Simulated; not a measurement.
Input structure:

```cif
data_structure
_symmetry_space_group_name_H-M 'R -3 m :H'
_symmetry_Int_Tables_number 166
_cell_length_a 5.0212
_cell_length_b 5.0212
_cell_length_c 25.7388
_cell_angle_alpha 90.000
_cell_angle_beta 90.000
_cell_angle_gamma 120.000
_cell_volume 561.99
loop_
_atom_site_label
_atom_site_type_symbol
_atom_site_symmetry_multiplicity
_atom_site_Wyckoff_symbol
_atom_site_fract_x
_atom_site_fract_y
_atom_site_fract_z
_atom_site_occupancy
Na1 Na 6 c 0.00000 0.00000 0.20696 1
Hg1 Hg 3 a 0.00000 0.00000 0.00000 1
P1 P 6 c 0.00000 0.00000 0.09367 1
Na2 Na 6 c 0.33333 0.66667 0.07061 1
```

Q: What does this file describe?

A: The formula is Na$_{4}$HgP$_{2}$. Its lattice is rhombohedral (trigonal R), its space group R-3m (No. 166). It has 21 atoms to the cell (12 Na, 3 Hg, 6 P). Each Hg atom is coordinated by two P in a linear arrangement at 2.41 Å. Around each P lie seven Na and one Hg in a distorted cubic arrangement (2.92 to 3.02 Å to Na, 2.41 Å to Hg). Na takes two kinds of site: 6c with four P in a tetrahedral arrangement at 2.92 to 3.02 Å; 6c with three P at 2.96 Å. With all bonds counted the structure is a three-dimensional framework. Leaving out the bonds to Na, what remains is separate HgP2 groups.

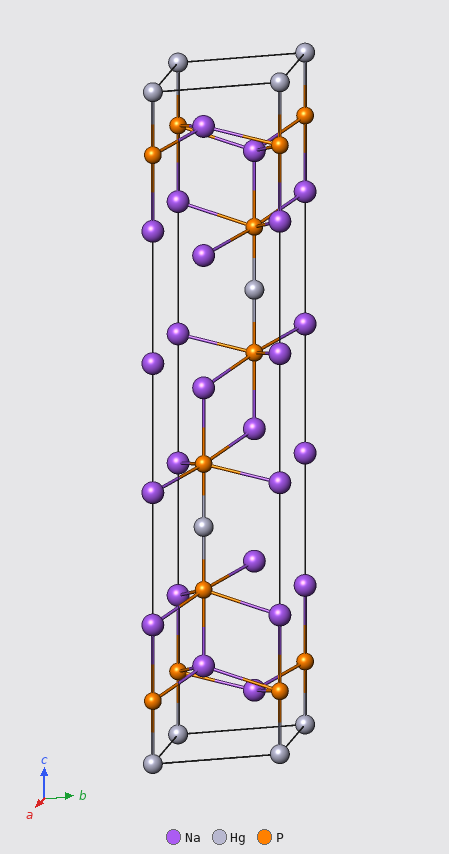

Drawn in the ball-and-stick manner and seen slightly off an axis. Atoms at the boundary of the conventional unit cell (the box) are drawn once for each face, edge or corner they touch. Colours: sodium purple, mercury light grey, phosphorus orange.

The model was built from a structure as deposited in the Crystallography Open Database, scaled to 103.9 % of the listed volume. What is shown is the relaxed result from DFT, PAW plane waves, PBE.

The run behind this (7 atoms in its input) needed 54 s on 2 threads of Arm Neoverse V2, with a peak memory of 0.58 GiB. Launch command: `dft run input.yaml --threads 2 --pin off --max-ram 3584MiB --backend cpu --events-out ev --progress --plain --runs-dir out`. The host was shared, so the time is rough. The program was a development build.
